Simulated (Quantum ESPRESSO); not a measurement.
## Run report: Hg, single-point calculation (part 2 of 2)

Hg (2 atoms in the cell); Kohn-Sham DFT of a periodic cell, PBEsol, PseudoDojo 0.4 SR PBEsol stringent, no spin polarisation (Quantum ESPRESSO 7.5); cutoff 1197.3 eV, 9×9×5 k-mesh, fermi-dirac of 0.136 eV. The structure derives from a Materials Project entry. The settings are looser than a standard set-up, so the numbers are not reference values.

Geometry of the input (Å; fractional positions):
```
3.4618  0.0000  0.0000
-1.7309  2.9980  0.0000
0.0000  0.0000  5.4875
Hg 0.3333  0.6667  0.2500
Hg 0.6667  0.3333  0.7500
```

## The program's output, continued
```
          k = 0.0000 0.3849 0.2523 (  5363 PWs)   bands (ev):

  -103.2372-103.2372 -51.5139 -51.5124 -51.5066 -51.5057 -51.5046 -51.5045
     4.4072   4.5453   4.6487   4.7706   5.1239   5.3224   5.3862   5.5406
     5.5552   5.6107   7.1221   8.2815  13.8307  15.0098  17.9788  19.3927
    20.6131  20.7103  22.3028  22.7335

          k = 0.0000 0.5132 0.0000 (  5369 PWs)   bands (ev):

  -103.2372-103.2371 -51.5134 -51.5114 -51.5112 -51.5077 -51.5053 -51.5035
     4.3248   4.4843   4.5312   4.8566   5.1628   5.1803   5.4861   5.6277
     5.7000   5.7367   7.9488  10.0139  13.0056  14.7607  14.9855  17.5174
    18.1397  22.0904  22.2597  23.0272

          k = 0.0000 0.5132 0.1262 (  5358 PWs)   bands (ev):

  -103.2372-103.2371 -51.5148 -51.5124 -51.5092 -51.5073 -51.5049 -51.5039
     4.3178   4.3744   4.7064   4.8791   4.9280   5.2633   5.5912   5.6644
     5.6675   5.7137   8.1448  10.1993  11.7480  13.9718  16.5136  17.8487
    19.2410  21.5214  22.1564  22.7357

          k = 0.0000 0.5132 0.2523 (  5376 PWs)   bands (ev):

  -103.2372-103.2371 -51.5154 -51.5144 -51.5065 -51.5063 -51.5050 -51.5050
     4.3091   4.4473   4.5879   4.6805   5.1227   5.3803   5.5244   5.6719
     5.6929   5.7123   8.7649   9.7892  11.3870  12.5170  18.7728  18.9781
    20.1054  20.5095  22.2015  22.3797

          k = 0.1111 0.1925 0.0000 (  5373 PWs)   bands (ev):

  -103.2374-103.2371 -51.5158 -51.5074 -51.5062 -51.5044 -51.5024 -51.5020
     4.2448   4.5085   4.8048   4.9720   5.0081   5.0154   5.1317   5.1917
     5.3289   5.4007   5.6831   9.9722  11.6024  17.7608  18.5089  22.3566
    23.2073  23.4887  23.9209  24.1793

          k = 0.1111 0.1925 0.1262 (  5358 PWs)   bands (ev):

  -103.2374-103.2371 -51.5148 -51.5068 -51.5063 -51.5051 -51.5028 -51.5024
     4.4017   4.5554   4.7944   4.9267   4.9748   5.0244   5.2027   5.2646
     5.3000   5.4029   5.6672   8.5284  13.4435  18.0225  18.6976  21.0517
    22.0346  23.2193  23.7491  24.6721

          k = 0.1111 0.1925 0.2523 (  5344 PWs)   bands (ev):

  -103.2373-103.2372 -51.5120 -51.5087 -51.5055 -51.5048 -51.5036 -51.5036
     4.6703   4.6774   4.8240   4.8471   4.9024   5.0365   5.1701   5.1903
     5.4545   5.5386   5.8768   6.9431  16.1716  18.6427  18.7954  19.6235
    20.7492  20.7718  23.9870  24.3772

          k = 0.1111 0.3208 0.0000 (  5377 PWs)   bands (ev):

  -103.2374-103.2371 -51.5140 -51.5099 -51.5084 -51.5062 -51.5033 -51.5033
     4.5321   4.5757   4.7600   4.9285   4.9674   5.0862   5.2668   5.3016
     5.4501   5.7027   5.9459  10.4597  12.8004  15.0159  16.8975  19.6616
    21.2446  21.9076  22.9824  23.8739

          k = 0.1111 0.3208 0.1262 (  5361 PWs)   bands (ev):

  -103.2373-103.2371 -51.5139 -51.5093 -51.5085 -51.5065 -51.5038 -51.5032
     4.5196   4.5865   4.7924   4.8873   4.9878   5.1249   5.2481   5.3771
     5.5230   5.6003   6.0871   9.3459  13.8947  15.6552  16.9901  18.6243
    20.7062  22.3044  23.8418  24.1438

          k = 0.1111 0.3208 0.2523 (  5345 PWs)   bands (ev):

  -103.2373-103.2372 -51.5131 -51.5111 -51.5066 -51.5059 -51.5046 -51.5039
     4.5324   4.6417   4.7345   4.8941   5.0875   5.1008   5.1817   5.3691
     5.5690   5.6122   6.6916   7.8439  15.1501  16.3447  17.5847  18.5242
    19.3780  20.8435  24.1450  24.6188

          k = 0.1111 0.4491 0.0000 (  5362 PWs)   bands (ev):

  -103.2373-103.2371 -51.5124 -51.5119 -51.5104 -51.5077 -51.5049 -51.5041
     4.4400   4.5731   4.5788   4.8779   5.1497   5.1716   5.2837   5.5416
     5.6456   5.7156   7.2568  10.7330  13.0412  14.2803  15.6578  17.2740
    19.0595  21.0594  22.3272  23.5968

          k = 0.1111 0.4491 0.1262 (  5357 PWs)   bands (ev):

  -103.2372-103.2371 -51.5141 -51.5116 -51.5093 -51.5074 -51.5049 -51.5040
     4.4121   4.4919   4.7869   4.8143   4.9696   5.2143   5.4651   5.5154
     5.6324   5.6905   7.4517  10.3734  12.2946  15.1085  15.8148  17.2007
    19.8333  20.4239  23.3568  23.6893

          k = 0.1111 0.4491 0.2523 (  5358 PWs)   bands (ev):

  -103.2372-103.2371 -51.5146 -51.5135 -51.5074 -51.5063 -51.5053 -51.5042
     4.4042   4.5588   4.6298   4.7812   5.0747   5.3300   5.3696   5.4945
     5.6404   5.7238   8.0946   9.1859  12.6881  13.8015  17.2035  18.3412
    19.1414  21.1365  23.7494  24.0662

          k = 0.1111 0.5774 0.0000 (  5360 PWs)   bands (ev):

  -103.2372-103.2371 -51.5134 -51.5112 -51.5107 -51.5083 -51.5059 -51.5044
     4.3971   4.5026   4.5593   4.8620   5.1349   5.2033   5.3796   5.6788
     5.6795   5.7198   8.7901   9.4301  13.4204  14.4965  15.3189  16.4525
    17.7874  20.7488  22.1075  23.4950

          k = 0.1111 0.5774 0.1262 (  5358 PWs)   bands (ev):

  -103.2372-103.2371 -51.5146 -51.5124 -51.5093 -51.5074 -51.5056 -51.5044
     4.3620   4.4460   4.7454   4.8659   4.8811   5.2906   5.5175   5.6096
     5.6743   5.7216   8.9612   9.7106  12.2556  13.5479  16.0327  17.5903
    18.8095  19.7884  23.1211  23.5807

          k = 0.1111 0.5774 0.2523 (  5356 PWs)   bands (ev):

  -103.2372-103.2371 -51.5153 -51.5144 -51.5078 -51.5064 -51.5055 -51.5044
     4.3562   4.5215   4.5980   4.7330   5.0565   5.3466   5.5139   5.5898
     5.6684   5.7271   9.5071  10.1954  11.1540  12.0761  16.9526  18.1517
    19.8891  20.7217  23.6936  23.7455

          k = 0.2222 0.3849 0.0000 (  5334 PWs)   bands (ev):

  -103.2373-103.2371 -51.5121 -51.5110 -51.5108 -51.5074 -51.5049 -51.5047
     4.5961   4.6178   4.6732   4.8883   5.0608   5.1554   5.1766   5.3706
     5.6533   5.6951   7.0497  10.8901  14.1035  14.1241  14.4304  18.4224
    19.3884  19.8667  21.4131  26.2256

          k = 0.2222 0.3849 0.1262 (  5356 PWs)   bands (ev):

  -103.2372-103.2371 -51.5134 -51.5114 -51.5087 -51.5081 -51.5052 -51.5041
     4.5658   4.6071   4.7616   4.7882   5.0900   5.1456   5.2258   5.4322
     5.5864   5.6964   7.2423  10.2539  13.3453  14.6141  16.0696  17.1288
    18.4955  21.3028  22.6692  25.9861

          k = 0.2222 0.3849 0.2523 (  5368 PWs)   bands (ev):

  -103.2372-103.2371 -51.5139 -51.5128 -51.5079 -51.5072 -51.5051 -51.5040
     4.5446   4.5468   4.8161   4.9433   5.0267   5.1395   5.1880   5.3208
     5.6518   5.7310   7.8827   8.9766  13.8234  14.6533  16.2210  16.8530
    18.9958  21.3634  24.8111  25.5027

          k = 0.2222 0.5132 0.0000 (  5347 PWs)   bands (ev):

  -103.2372-103.2371 -51.5125 -51.5106 -51.5101 -51.5090 -51.5064 -51.5060
     4.4920   4.6090   4.7098   4.9000   5.0887   5.1367   5.2459   5.5377
     5.6888   5.6889   8.5323  10.3101  13.0346  14.5867  15.5806  16.3232
    18.1685  18.4803  20.7893  26.2716

          k = 0.2222 0.5132 0.1262 (  5357 PWs)   bands (ev):

  -103.2372-103.2371 -51.5134 -51.5121 -51.5100 -51.5077 -51.5065 -51.5050
     4.4898   4.6298   4.7250   4.8529   4.9905   5.2443   5.3067   5.5386
     5.5789   5.7154   8.7460  10.4444  12.6210  13.8416  15.0836  17.1006
    17.8522  19.7398  21.9889  26.3783

          k = 0.2222 0.5132 0.2523 (  5352 PWs)   bands (ev):

  -103.2372-103.2371 -51.5143 -51.5137 -51.5094 -51.5081 -51.5050 -51.5042
     4.4925   4.5799   4.7958   4.8641   4.9966   5.2540   5.3243   5.3599
     5.6422   5.7218   9.3775  10.2386  12.2122  13.0883  14.9386  15.9689
    20.0968  21.3918  23.9497  25.3099

          k = 0.3333 0.5774 0.0000 (  5364 PWs)   bands (ev):

  -103.2371-103.2371 -51.5123 -51.5099 -51.5099 -51.5082 -51.5082 -51.5075
     4.4614   4.7634   4.7634   4.9830   4.9830   5.0066   5.3204   5.5964
     5.5964   5.6757   9.7006   9.7006  12.2521  15.8478  15.8478  16.5654
    17.0030  17.0030  20.1312  29.1083

          k = 0.3333 0.5774 0.1262 (  5337 PWs)   bands (ev):

  -103.2371-103.2371 -51.5119 -51.5119 -51.5118 -51.5079 -51.5062 -51.5062
     4.5479   4.6760   4.6760   5.0206   5.0510   5.0510   5.2992   5.5471
     5.6187   5.6187   9.9022   9.9022  12.5581  14.3239  14.3239  15.8212
    18.8828  18.8828  21.1382  28.4197

          k = 0.3333 0.5774 0.2523 (  5361 PWs)   bands (ev):

  -103.2371-103.2371 -51.5136 -51.5136 -51.5106 -51.5091 -51.5045 -51.5045
     4.5821   4.5821   4.7799   5.0069   5.1149   5.1149   5.2540   5.2978
     5.6525   5.6525  10.3622  10.3622  12.9621  12.9621  13.3832  14.5448
    21.1598  21.1598  23.2126  25.7353

     the Fermi energy is    10.9453 ev

!    total energy              =    -663.63199842 Ry
     estimated scf accuracy    <       0.00000003 Ry
     smearing contrib. (-TS)   =      -0.00165905 Ry
     internal energy E=F+TS    =    -663.63033937 Ry

     The total energy is F=E-TS. E is the sum of the following terms:
     one-electron contribution =    -323.09395597 Ry
     hartree contribution      =     168.72688709 Ry
     xc contribution           =    -108.92486765 Ry
     ewald contribution        =    -400.33840284 Ry

     convergence has been achieved in   6 iterations

     Forces acting on atoms (cartesian axes, Ry/au):

     atom    1 type  1   force =    -0.00000000   -0.00000000    0.00000000
     atom    2 type  1   force =    -0.00000000    0.00000000    0.00000000

     Total force =     0.000000     Total SCF correction =     0.000000

     Computing stress (Cartesian axis) and pressure

          total   stress  (Ry/bohr**3)                   (kbar)     P=      -27.87
  -0.00019185  -0.00000000   0.00000000          -28.22       -0.00        0.00
  -0.00000000  -0.00019185   0.00000000           -0.00      -28.22        0.00
   0.00000000   0.00000000  -0.00018468            0.00        0.00      -27.17

=------------------------------------------------------------------------------=
   JOB DONE.
=------------------------------------------------------------------------------=
```

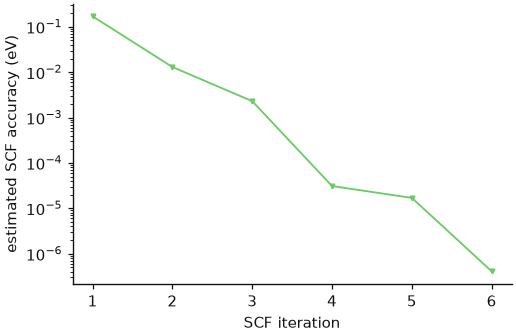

Figure 1. Convergence of the self-consistent field: estimated SCF accuracy against the iteration. The field takes 6 iterations in all.

## Results in brief

| quantity | value |
| --- | --- |
| outcome | converged |
| space group (tolerance 0.01 Å) | P6₃/mmc (194) |
| electrons treated | 40 |
| free energy | −9029.1733 eV |
| Fermi energy | 10.945 eV |
| gap on the k-point mesh | none (metallic) |
| pressure | −2.79 GPa |
| largest force (length of the vector) | under 0.001 eV/Å |
| wall time | 46 s |
| peak memory | 0.17 GiB |

## Notes

The settings depart from the standard set-up of this series, which can bear on the numbers. Spin–orbit coupling is left out, which matters for Hg.

Hardware: one thread of Arm Neoverse V2. The host was shared with other jobs.
